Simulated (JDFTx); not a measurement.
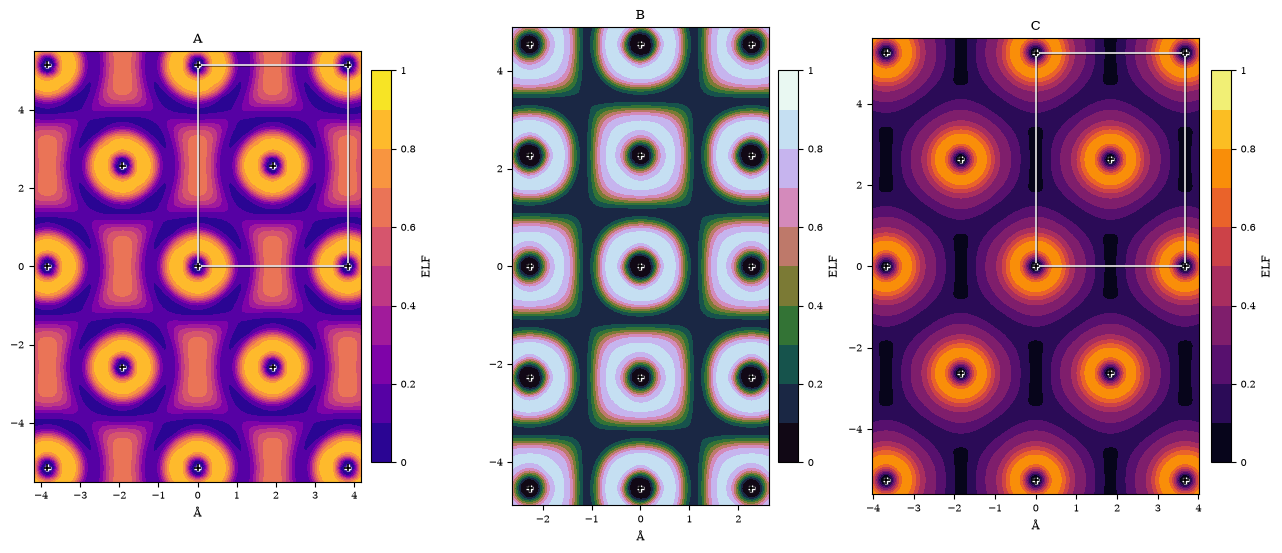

The electron localisation function of 3 systems, each on a plane through atoms (crosses mark nuclei in the plane).

Computed with Kohn-Sham DFT of a periodic cell, PBE, PseudoDojo-SR-PBE-0.5-standard (JDFTx 1.7.0 (patched build)).

System 1: ZrN, the (001) plane of the conventional cell. Space group Fm-3m; computed pressure about 10 GPa in this cell.

```
Zr N
1.0
     4.53783    0.00000    0.00000
     0.00000    4.53783    0.00000
     0.00000    0.00000    4.53783
Zr N
4 4
Direct
  0.50000 0.00000 0.00000
  0.00000 0.50000 0.00000
  0.00000 0.00000 0.50000
  0.50000 0.50000 0.50000
  0.00000 0.00000 0.00000
  0.50000 0.50000 0.00000
  0.50000 0.00000 0.50000
  0.00000 0.50000 0.50000
```

System 2: Hg, the (011) plane of the conventional cell. Space group I4/mmm; a cell that goes back to a database of computed crystals (as listed there, or changed since), not necessarily the ambient phase; computed pressure about 3 GPa in this cell.

```yaml
crystal:
  lattice:
    - [3.67685, 0.00000, 0.00000]
    - [0.00000, 3.67685, 0.00000]
    - [0.00000, 0.00000, 3.75543]
  atoms:
    - { symbol: Hg, position: [0.00000, 0.00000, 0.50000] }
    - { symbol: Hg, position: [0.50000, 0.50000, 0.00000] }
```

System 3: Sc, the (011̄) plane of the conventional cell. Space group I4/mmm; a cell that goes back to a database of computed crystals (as listed there, or changed since), not necessarily the ambient phase.

```cif
data_structure
_symmetry_space_group_name_H-M 'P 1'
_symmetry_Int_Tables_number 1
_cell_length_a 3.8344
_cell_length_b 3.8344
_cell_length_c 3.4352
_cell_angle_alpha 90.000
_cell_angle_beta 90.000
_cell_angle_gamma 90.000
_cell_volume 50.51
loop_
_atom_site_label
_atom_site_type_symbol
_atom_site_fract_x
_atom_site_fract_y
_atom_site_fract_z
_atom_site_occupancy
Sc1 Sc 0.00000 0.00000 0.00000 1
Sc2 Sc 0.50000 0.50000 0.50000 1
```

> Match each panel to its system.

Panel A is system 3, Sc: the plane holds Sc. Sc–Sc (3.21 Å): the ELF is about 0.15 at the midpoint: no localised pair shows between them. Panel B is system 1, ZrN: the plane holds Zr and N. Zr–N (2.27 Å): the ELF peaks at about 0.80 in the valence shell of N, 0.6 Å from its nucleus, and drops to about 0.15 between the two atoms (no localised pair shows between them). Panel C is system 2, Hg: the plane holds Hg. Hg–Hg (3.21 Å): the ELF is about 0.15 at the midpoint (no localised pair shows between them).

Time and hardware: 3 timed runs behind this (PBE equation of state) took 50 to 87 s of wall time each, on one thread of Arm Neoverse V1. Launch command of the longest: `jdftx -c 1 -i Sc.in -o Sc.out`. The hosts were shared with other jobs.
